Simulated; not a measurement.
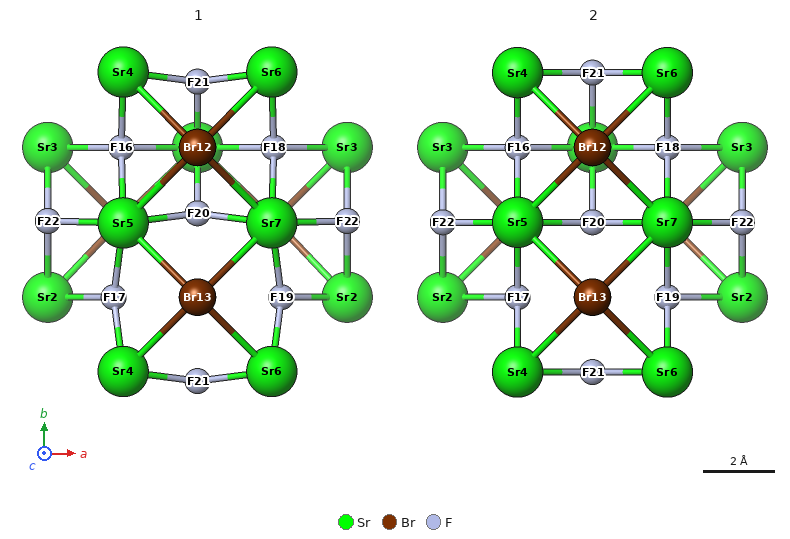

Two geometries of a defect cell of composition Sr7Br8F8 (cell charge −2), drawn at one scale. One is the start of a relaxation, the other its converged end. Style: ball-and-stick. Shown: the atoms within 5.0 Å of the atom that moves most (axes of the conventional cell (2 times the calculation's cell) (origin shifted)), along the c axis. Lengths and directions refer to the drawn axes.

These are results of DFT PBE, scalar-relativistic, plane waves, PAW, not measurements. (plane-wave cutoff 420 eV; k-point mesh 4 × 4 × 4; occupations gaussian; smearing width 0.05 eV; no spin polarisation; atoms relaxed in a fixed cell; force threshold 0.02 eV/Å; at most 50 steps)

Question: Which geometry has the lower energy?

Answer: Structure 1 is the relaxed one. Case: Sr vacancy, atoms relaxed. Over 5 accepted moves (6 points after the start) the energy falls by 0.770 eV per cell of the calculation. Largest force component: 0.89 eV/Å at the start, 0.0046 eV/Å at the end. 1 step only repeated the SCF at the same geometry. The largest moves, 0.29 Å, are those of F atoms. By element the largest moves are F 0.29 Å, Br 0.10 Å, Sr 0.10 Å. The cell doesn't change. Near-neighbour distances that change, for instance: Br–Sr 4.039 → 4.194 Å, F–Sr 2.532 → 2.417 Å, Br–Sr 4.039 → 3.938 Å, Br–Sr 3.255 → 3.154 Å. Among the angles between lasting bonds that change: Sr–F–Sr 113.7° → 121.0°, Sr–F–Sr 107.4° → 113.2°, Sr–F–Sr 113.7° → 116.8°.

Limits of the set-up: the periodic images lie only 8.5 Å apart, so the values are limited by the cell's size; the cell is charged, on a uniform background, and energies carry no finite-size correction.

Cost: the PBE relaxation behind this (23 atoms in its input) needed 3.3 min of wall time on 4 threads of Arm Neoverse V1, with a peak memory of 1.8 GiB. Command: `dft run input.yaml --threads 4 --pin off --max-ram 9216MiB --backend cpu --events-out ev --progress --plain --runs-dir out`. The host was shared, so the time is rough. The program was a development build.
